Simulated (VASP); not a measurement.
RuSi: md calculation (part 1 of 3)

System: RuSi (P1, 8 atoms in the cell).
Method: Kohn-Sham DFT of a periodic cell, PBE with MBD, VASP PAW PBE potentials, recommended, release 54 (VASP 6.6.1).

The structure derives from a Materials Project entry. The run did not end well. It belongs to a series of runs on one base structure; here: atoms moved at random by about 0.05 A.

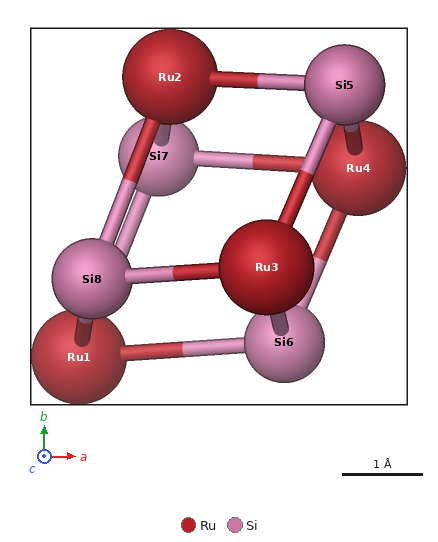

**Figure 1.** The structure as given in the input (ball-and-stick view of the cell of the calculation, along the c axis; atoms are numbered from 1 in the order of the input).

### What the run reported

| quantity | value |
| --- | --- |
| outcome | ended with an error |
| space group (tolerance 0.01 Å) | P1 (1) |
| hardware | 1 thread of Intel Xeon (Granite Rapids), 192 GiB of memory available, shared host |

The run ended with an error. Further notes kept with the run: Error(vdw_tsscs_range_separated_k): alphaTSscreened(pp)<=0 6 -3.863 ---->  I REFUSE TO CONTINUE WITH THIS SICK JOB ... BYE!!! <----.

### INCAR
```
PREC = Normal
ENCUT = 420
EDIFF = 1E-5
ISMEAR = 0
SIGMA = 0.01
LREAL = Auto
LASPH = T
NELM = 60
ALGO = Fast
ISIF = 2
LWAVE = F
LCHARG = F
GGA = PE
IVDW = 202
IBRION = 0
NSW = 50
POTIM = 2
TEBEG = 1000
TEEND = 1000
ISYM = 0
NELMIN = 4
RANDOM_SEED = 960760 0 0
MDALGO = 2
SMASS = 1
```

### KPOINTS
```
Automatic mesh
0
Gamma
  2 2 2
```

### POSCAR
```
SiRu
1.0
    4.7085953800      0.0000000000      0.0000000000
    0.0000000000      4.7085953800      0.0000000000
    0.0000000000      0.0000000000      4.7085953800
Ru Si
4 4
Direct
    0.1286450000      0.1284130000      0.1290850000
    0.3702320000      0.8708900000      0.6201060000
    0.6261150000      0.3651690000      0.8743580000
    0.8698010000      0.6286920000      0.3618470000
    0.8335840000      0.8495070000      0.8369520000
    0.6737060000      0.1657410000      0.3384970000
    0.3402380000      0.6607080000      0.1703450000
    0.1632880000      0.3347710000      0.6629040000
```

Launched with:
```bash
cat potpaw_PBE.54/Ru_pv/POTCAR potpaw_PBE.54/Si/POTCAR > POTCAR
mpirun -np 1 vasp_std > vasp.out
```

### OSZICAR
```
N       E                     dE             d eps       ncg     rms          rms(c)
DAV:   1     0.649957646337E+03    0.64996E+03   -0.36441E+04   720   0.144E+03
DAV:   2    -0.331023198533E+02   -0.68306E+03   -0.66728E+03   728   0.451E+02
DAV:   3    -0.657565229158E+02   -0.32654E+02   -0.31964E+02   869   0.886E+01
DAV:   4    -0.663885356594E+02   -0.63201E+00   -0.62975E+00   808   0.112E+01
DAV:   5    -0.664009038271E+02   -0.12368E-01   -0.12362E-01   893   0.164E+00    0.329E+01
RMM:   6    -0.635922826376E+02    0.28086E+01   -0.17109E+01   688   0.213E+01    0.808E+00
RMM:   7    -0.634028700397E+02    0.18941E+00   -0.16945E+00   693   0.583E+00    0.591E+00
RMM:   8    -0.633985475662E+02    0.43225E-02   -0.61935E-01   694   0.312E+00    0.178E+00
RMM:   9    -0.633651455406E+02    0.33402E-01   -0.17275E-01   688   0.200E+00    0.649E-01
RMM:  10    -0.633658268534E+02   -0.68131E-03   -0.51694E-02   716   0.782E-01    0.419E-01
RMM:  11    -0.633654064351E+02    0.42042E-03   -0.10368E-02   688   0.542E-01    0.218E-01
RMM:  12    -0.633654803400E+02   -0.73905E-04   -0.30179E-03   720   0.242E-01    0.145E-01
RMM:  13    -0.633654054993E+02    0.74841E-04   -0.11579E-03   700   0.152E-01    0.934E-02
RMM:  14    -0.633654033886E+02    0.21107E-05   -0.30884E-04   681   0.874E-02    0.213E-02
RMM:  15    -0.633654144770E+02   -0.11088E-04   -0.15576E-04   695   0.404E-02    0.297E-02
RMM:  16    -0.633654148123E+02   -0.33529E-06   -0.80048E-06   400   0.135E-02
      1 T=  1005. E= -.67778950E+02 F= -.68687944E+02 E0= -.68687944E+02  EK= 0.90899E+00 SP= 0.00E+00 SK= 0.00E+00
       N       E                     dE             d eps       ncg     rms          rms(c)
DAV:   1    -0.633504872689E+02    0.14927E-01   -0.21671E+00   760   0.150E+01    0.390E-01
RMM:   2    -0.633631932436E+02   -0.12706E-01   -0.13291E-01   688   0.259E+00    0.326E-01
RMM:   3    -0.633632803011E+02   -0.87057E-04   -0.12192E-02   691   0.739E-01    0.175E-01
RMM:   4    -0.633632760981E+02    0.42030E-05   -0.28908E-03   698   0.315E-01    0.797E-02
RMM:   5    -0.633633363296E+02   -0.60231E-04   -0.80090E-04   756   0.156E-01    0.327E-02
RMM:   6    -0.633633536698E+02   -0.17340E-04   -0.21109E-04   777   0.784E-02    0.275E-02
RMM:   7    -0.633633545539E+02   -0.88410E-06   -0.51400E-05   537   0.410E-02
      2 T=  1008. E= -.67783773E+02 F= -.68695700E+02 E0= -.68695700E+02  EK= 0.91190E+00 SP= 0.27E-04 SK= 0.26E-06
       N       E                     dE             d eps       ncg     rms          rms(c)
DAV:   1    -0.633368446881E+02    0.26509E-01   -0.20913E-02  1104   0.523E+00    0.110E-01
RMM:   2    -0.633374112311E+02   -0.56654E-03   -0.60558E-03   688   0.501E-01    0.584E-02
RMM:   3    -0.633374367261E+02   -0.25495E-04   -0.54178E-04   690   0.140E-01    0.330E-02
RMM:   4    -0.633374422739E+02   -0.55478E-05   -0.12991E-04   728   0.602E-02    0.293E-02
RMM:   5    -0.633374413643E+02    0.90964E-06   -0.31396E-05   448   0.306E-02
      3 T=   996. E= -.67784162E+02 F= -.68685221E+02 E0= -.68685221E+02  EK= 0.90096E+00 SP= 0.10E-03 SK= 0.81E-06
       N       E                     dE             d eps       ncg     rms          rms(c)
DAV:   1    -0.632878029001E+02    0.49639E-01   -0.17766E-02  1133   0.529E+00    0.646E-02
RMM:   2    -0.632880033920E+02   -0.20049E-03   -0.20447E-03   692   0.234E-01    0.923E-02
RMM:   3    -0.632878816960E+02    0.12170E-03   -0.40029E-04   687   0.115E-01    0.230E-02
RMM:   4    -0.632878870713E+02   -0.53753E-05   -0.84011E-05   632   0.416E-02
      4 T=   965. E= -.67783787E+02 F= -.68656855E+02 E0= -.68656855E+02  EK= 0.87291E+00 SP= 0.16E-03 SK= 0.14E-07
       N       E                     dE             d eps       ncg     rms          rms(c)
DAV:   1    -0.632165988733E+02    0.71283E-01   -0.17471E-02  1135   0.508E+00    0.656E-02
RMM:   2    -0.632167640254E+02   -0.16515E-03   -0.18146E-03   689   0.218E-01    0.919E-02
RMM:   3    -0.632166315796E+02    0.13245E-03   -0.39166E-04   688   0.114E-01    0.215E-02
RMM:   4    -0.632166328555E+02   -0.12759E-05   -0.77150E-05   634   0.397E-02
      5 T=   917. E= -.67783312E+02 F= -.68613355E+02 E0= -.68613355E+02  EK= 0.83002E+00 SP= 0.14E-04 SK= 0.78E-05
       N       E                     dE             d eps       ncg     rms          rms(c)
DAV:   1    -0.631270153830E+02    0.89616E-01   -0.16160E-02  1146   0.493E+00    0.566E-02
RMM:   2    -0.631271647274E+02   -0.14934E-03   -0.16801E-03   689   0.217E-01    0.816E-02
RMM:   3    -0.631270685355E+02    0.96192E-04   -0.32350E-04   688   0.104E-01    0.207E-02
RMM:   4    -0.631270670104E+02    0.15251E-05   -0.85574E-05   647   0.408E-02
      6 T=   858. E= -.67782856E+02 F= -.68558481E+02 E0= -.68558481E+02  EK= 0.77615E+00 SP= -.60E-03 SK= 0.74E-04
       N       E                     dE             d eps       ncg     rms          rms(c)
DAV:   1    -0.630230804830E+02    0.10399E+00   -0.16348E-02  1181   0.470E+00    0.517E-02
RMM:   2    -0.630232195810E+02   -0.13910E-03   -0.16354E-03   688   0.213E-01    0.773E-02
RMM:   3    -0.630231345635E+02    0.85017E-04   -0.29483E-04   687   0.978E-02    0.188E-02
RMM:   4    -0.630231292972E+02    0.52663E-05   -0.95623E-05   625   0.400E-02
      7 T=   792. E= -.67782056E+02 F= -.68496871E+02 E0= -.68496871E+02  EK= 0.71651E+00 SP= -.20E-02 SK= 0.32E-03
       N       E                     dE             d eps       ncg     rms          rms(c)
DAV:   1    -0.629098042705E+02    0.11333E+00   -0.16384E-02  1154   0.455E+00    0.768E-02
RMM:   2    -0.629100427317E+02   -0.23846E-03   -0.25321E-03   689   0.258E-01    0.120E-01
RMM:   3    -0.629098208791E+02    0.22185E-03   -0.54082E-04   688   0.134E-01    0.196E-02
RMM:   4    -0.629098153597E+02    0.55194E-05   -0.10177E-04   623   0.435E-02    0.118E-02
RMM:   5    -0.629098168683E+02   -0.15086E-05   -0.30743E-05   466   0.237E-02
      8 T=   726. E= -.67780766E+02 F= -.68433889E+02 E0= -.68433889E+02  EK= 0.65678E+00 SP= -.46E-02 SK= 0.94E-03
       N       E                     dE             d eps       ncg     rms          rms(c)
DAV:   1    -0.627932813464E+02    0.11653E+00   -0.22692E-02  1127   0.447E+00    0.290E-01
RMM:   2    -0.627966946684E+02   -0.34133E-02   -0.23243E-02   693   0.608E-01    0.549E-01
RMM:   3    -0.627917702896E+02    0.49244E-02   -0.77421E-03   688   0.477E-01    0.309E-02
RMM:   4    -0.627918011454E+02   -0.30856E-04   -0.64987E-04   633   0.871E-02    0.170E-02
RMM:   5    -0.627918107275E+02   -0.95821E-05   -0.95167E-05   574   0.362E-02
      9 T=   666. E= -.67779378E+02 F= -.68375530E+02 E0= -.68375530E+02  EK= 0.60269E+00 SP= -.87E-02 SK= 0.22E-02
       N       E                     dE             d eps       ncg     rms          rms(c)
DAV:   1    -0.626749437937E+02    0.11686E+00   -0.18577E-02  1140   0.441E+00    0.257E-01
RMM:   2    -0.626777536972E+02   -0.28099E-02   -0.17973E-02   693   0.538E-01    0.485E-01
RMM:   3    -0.626738538436E+02    0.38999E-02   -0.61287E-03   688   0.423E-01    0.281E-02
RMM:   4    -0.626738740826E+02   -0.20239E-04   -0.49555E-04   649   0.810E-02    0.188E-02
RMM:   5    -0.626738793234E+02   -0.52408E-05   -0.81566E-05   562   0.363E-02
     10 T=   619. E= -.67777699E+02 F= -.68327608E+02 E0= -.68327608E+02  EK= 0.56032E+00 SP= -.15E-01 SK= 0.44E-02
       N       E                     dE             d eps       ncg     rms          rms(c)
DAV:   1    -0.625599855823E+02    0.11389E+00   -0.24879E-02  1138   0.449E+00    0.249E-01
RMM:   2    -0.625624914265E+02   -0.25058E-02   -0.16646E-02   692   0.535E-01    0.464E-01
RMM:   3    -0.625589379741E+02    0.35535E-02   -0.56789E-03   688   0.414E-01    0.320E-02
RMM:   4    -0.625589550812E+02   -0.17107E-04   -0.45053E-04   665   0.828E-02    0.194E-02
RMM:   5    -0.625589595187E+02   -0.44375E-05   -0.93336E-05   574   0.391E-02
     11 T=   593. E= -.67775605E+02 F= -.68296562E+02 E0= -.68296562E+02  EK= 0.53630E+00 SP= -.23E-01 SK= 0.76E-02
       N       E                     dE             d eps       ncg     rms          rms(c)
DAV:   1    -0.624506852498E+02    0.10827E+00   -0.20060E-02  1130   0.469E+00    0.330E-01
RMM:   2    -0.624558893842E+02   -0.52041E-02   -0.28262E-02   693   0.673E-01    0.662E-01
RMM:   3    -0.624490457814E+02    0.68436E-02   -0.99739E-03   688   0.541E-01    0.525E-02
RMM:   4    -0.624490424760E+02    0.33054E-05   -0.78680E-04   688   0.107E-01    0.310E-02
RMM:   5    -0.624490406033E+02    0.18727E-05   -0.15134E-04   599   0.506E-02    0.183E-02
RMM:   6    -0.624490407830E+02   -0.17972E-06   -0.44666E-05   531   0.321E-02
     12 T=   596. E= -.67772624E+02 F= -.68289978E+02 E0= -.68289950E+02  EK= 0.53888E+00 SP= -.33E-01 SK= 0.12E-01
       N       E                     dE             d eps       ncg     rms          rms(c)
DAV:   1    -0.623452119206E+02    0.10383E+00   -0.31256E-02  1149   0.508E+00    0.365E-01
RMM:   2    -0.623517706765E+02   -0.65588E-02   -0.23047E-02   690   0.641E-01    0.735E-01
RMM:   3    -0.623442556321E+02    0.75150E-02   -0.90363E-03   688   0.518E-01    0.791E-02
RMM:   4    -0.623441629664E+02    0.92666E-04   -0.99536E-04   689   0.124E-01    0.756E-02
RMM:   5    -0.623441334990E+02    0.29467E-04   -0.24347E-04   672   0.701E-02    0.192E-02
RMM:   6    -0.623441361190E+02   -0.26200E-05   -0.57896E-05   548   0.317E-02
     13 T=   643. E= -.67767240E+02 F= -.68319786E+02 E0= -.68319558E+02  EK= 0.58186E+00 SP= -.46E-01 SK= 0.17E-01
       N       E                     dE             d eps       ncg     rms          rms(c)
DAV:   1    -0.622437624964E+02    0.10037E+00   -0.45491E-02  1106   0.572E+00    0.358E-01
RMM:   2    -0.622492224051E+02   -0.54599E-02   -0.28211E-02   688   0.740E-01    0.751E-01
RMM:   3    -0.622424625439E+02    0.67599E-02   -0.10170E-02   688   0.551E-01    0.173E-01
RMM:   4    -0.622420916031E+02    0.37094E-03   -0.91078E-04   688   0.143E-01    0.690E-02
RMM:   5    -0.622420601927E+02    0.31410E-04   -0.17176E-04   679   0.607E-02    0.262E-02
RMM:   6    -0.622420618528E+02   -0.16602E-05   -0.62348E-05   579   0.361E-02
     14 T=   769. E= -.67757018E+02 F= -.68412939E+02 E0= -.68412686E+02  EK= 0.69539E+00 SP= -.61E-01 SK= 0.22E-01
       N       E                     dE             d eps       ncg     rms          rms(c)
DAV:   1    -0.621370078430E+02    0.10505E+00   -0.32263E-02  1109   0.690E+00    0.445E-01
RMM:   2    -0.621435744175E+02   -0.65666E-02   -0.44594E-02   690   0.897E-01    0.751E-01
RMM:   3    -0.621345404356E+02    0.90340E-02   -0.14726E-02   688   0.664E-01    0.102E-01
RMM:   4    -0.621346029442E+02   -0.62509E-04   -0.13957E-03   689   0.156E-01    0.715E-02
RMM:   5    -0.621345783805E+02    0.24564E-04   -0.36979E-04   690   0.955E-02    0.365E-02
RMM:   6    -0.621345772239E+02    0.11566E-05   -0.82257E-05   617   0.448E-02
     15 T=  1070. E= -.67730404E+02 F= -.68644891E+02 E0= -.68644882E+02  EK= 0.96790E+00 SP= -.77E-01 SK= 0.24E-01
       N       E                     dE             d eps       ncg     rms          rms(c)
DAV:   1    -0.619996945176E+02    0.13488E+00   -0.51686E-02  1088   0.881E+00    0.393E-01
RMM:   2    -0.620057516346E+02   -0.60571E-02   -0.45824E-02   689   0.107E+00    0.675E-01
RMM:   3    -0.619983550259E+02    0.73966E-02   -0.12429E-02   688   0.636E-01    0.739E-02
RMM:   4    -0.619984097693E+02   -0.54743E-04   -0.12299E-03   689   0.154E-01    0.503E-02
RMM:   5    -0.619984156909E+02   -0.59216E-05   -0.23406E-04   699   0.777E-02    0.378E-02
RMM:   6    -0.619984134973E+02    0.21936E-05   -0.71555E-05   604   0.424E-02
     16 T=  2175. E= -.67492168E+02 F= -.69386635E+02 E0= -.69386635E+02  EK= 0.19683E+01 SP= -.93E-01 SK= 0.19E-01
       N       E                     dE             d eps       ncg     rms          rms(c)
DAV:   1    -0.617410767316E+02    0.25734E+00   -0.16194E-01  1021   0.146E+01    0.488E-01
RMM:   2    -0.617491574285E+02   -0.80807E-02   -0.86205E-02   688   0.177E+00    0.578E-01
RMM:   3    -0.617446114707E+02    0.45460E-02   -0.12682E-02   688   0.688E-01    0.207E-01
RMM:   4    -0.617446017714E+02    0.96994E-05   -0.21165E-03   695   0.247E-01    0.136E-01
RMM:   5    -0.617446262743E+02   -0.24503E-04   -0.84463E-04   690   0.157E-01    0.812E-02
RMM:   6    -0.617445941150E+02    0.32159E-04   -0.31109E-04   693   0.950E-02    0.284E-02
RMM:   7    -0.617446023526E+02   -0.82376E-05   -0.11255E-04   696   0.461E-02    0.158E-02
RMM:   8    -0.617446027557E+02   -0.40305E-06   -0.15390E-05   400   0.221E-02
```

### Parts of OUTCAR
```
PREC = Normal
   ENCUT = 420
   EDIFF = 1E-5
   ISMEAR = 0
   LREAL = Auto
   LASPH = T
   NELM = 60
   ISIF = 2
   GGA = PE
   IVDW = 202
   IBRION = 0
   NSW = 50
   POTIM = 2
   TEBEG = 1000
   ISYM = 0
   NELMIN = 4
  IVDW = 202
  VDW_C6AU =    609.750   305.000 au
  VDW_ALPHA =   65.900  37.000 au
  VDW_R0AU =    3.987   4.195 au
  VDW_RADIUS =    50.000 A
  VDW_SR =     0.830
  VDW_D =     6.000

 ion  position               nearest neighbor table
   1  0.129  0.128  0.129-   5 2.36   6 2.36   8 2.41   7 2.42   8 2.70   7 2.70   6 2.75   2 2.85
                             3 2.86   4 2.87   4 2.87   3 2.88   2 2.92
   2  0.370  0.871  0.620-   7 2.34   6 2.39   8 2.40   5 2.41   8 2.71   5 2.73   7 2.78   1 2.85
                             3 2.88   4 2.88   4 2.89   1 2.92   3 2.92
   3  0.626  0.365  0.874-   7 2.39   6 2.39   8 2.40   5 2.49   5 2.62   6 2.70   8 2.72   4 2.85
                             1 2.86   1 2.88   2 2.88   2 2.92   4 2.95
   4  0.870  0.629  0.362-   6 2.37   7 2.40   8 2.42   5 2.47   7 2.66   5 2.69   6 2.69   3 2.85
                             1 2.87   1 2.87   2 2.88   2 2.89   3 2.95
   5  0.834  0.850  0.837-   1 2.36   2 2.41   4 2.47   3 2.49   3 2.62   4 2.69   2 2.73   6 2.88
                             8 2.88   6 2.89   7 2.94   7 2.99   8 2.99
   6  0.674  0.166  0.338-   1 2.36   4 2.37   3 2.39   2 2.39   4 2.69   3 2.70   1 2.75   8 2.88
                             5 2.88   5 2.89   7 2.92   8 2.96   7 2.96
   7  0.340  0.661  0.170-   2 2.34   3 2.39   4 2.40   1 2.42   4 2.66   1 2.70   2 2.78   8 2.90
                             6 2.92   5 2.94   6 2.96   8 2.96   5 2.99
   8  0.163  0.335  0.663-   2 2.40   3 2.40   1 2.41   4 2.42   1 2.70   2 2.71   3 2.72   6 2.88
                             5 2.88   7 2.90   6 2.96   7 2.96   5 2.99

IMPORTANT INFORMATION: All symmetrisations will be switched off!
NOSYMM: (Re-)initialisation of all symmetry stuff for point group C_1.

----------------------------------------------------------------------------------------

                                     Primitive cell

  volume of cell :     104.3937

  direct lattice vectors                    reciprocal lattice vectors
     4.708595380  0.000000000  0.000000000     0.212377560  0.000000000  0.000000000
     0.000000000  4.708595380  0.000000000     0.000000000  0.212377560  0.000000000
     0.000000000  0.000000000  4.708595380     0.000000000  0.000000000  0.212377560

  length of vectors
     4.708595380  4.708595380  4.708595380     0.212377560  0.212377560  0.212377560

  position of ions in fractional coordinates (direct lattice)
     0.128645000  0.128413000  0.129085000
     0.370232000  0.870890000  0.620106000
     0.626115000  0.365169000  0.874358000
     0.869801000  0.628692000  0.361847000
     0.833584000  0.849507000  0.836952000
     0.673706000  0.165741000  0.338497000
     0.340238000  0.660708000  0.170345000
     0.163288000  0.334771000  0.662904000

  ion indices of the primitive-cell ions
   primitive index   ion index
                 1           1
                 2           2
                 3           3
                 4           4
                 5           5
                 6           6
                 7           7
                 8           8

----------------------------------------------------------------------------------------

 KPOINTS: Automatic mesh

Automatic generation of k-mesh.
 Grid dimensions read from file:
 generate k-points for:    2    2    2

 Generating k-lattice:

  Cartesian coordinates                     Fractional coordinates (reciprocal lattice)
     0.106188780  0.000000000  0.000000000     0.500000000  0.000000000  0.000000000
     0.000000000  0.106188780  0.000000000     0.000000000  0.500000000  0.000000000
     0.000000000  0.000000000  0.106188780     0.000000000  0.000000000  0.500000000

  Length of vectors
     0.106188780  0.106188780  0.106188780

  Shift w.r.t. Gamma in fractional coordinates (k-lattice)
     0.000000000  0.000000000  0.000000000

 Subroutine IBZKPT returns following result:
 ===========================================

 Found      8 irreducible k-points:
```
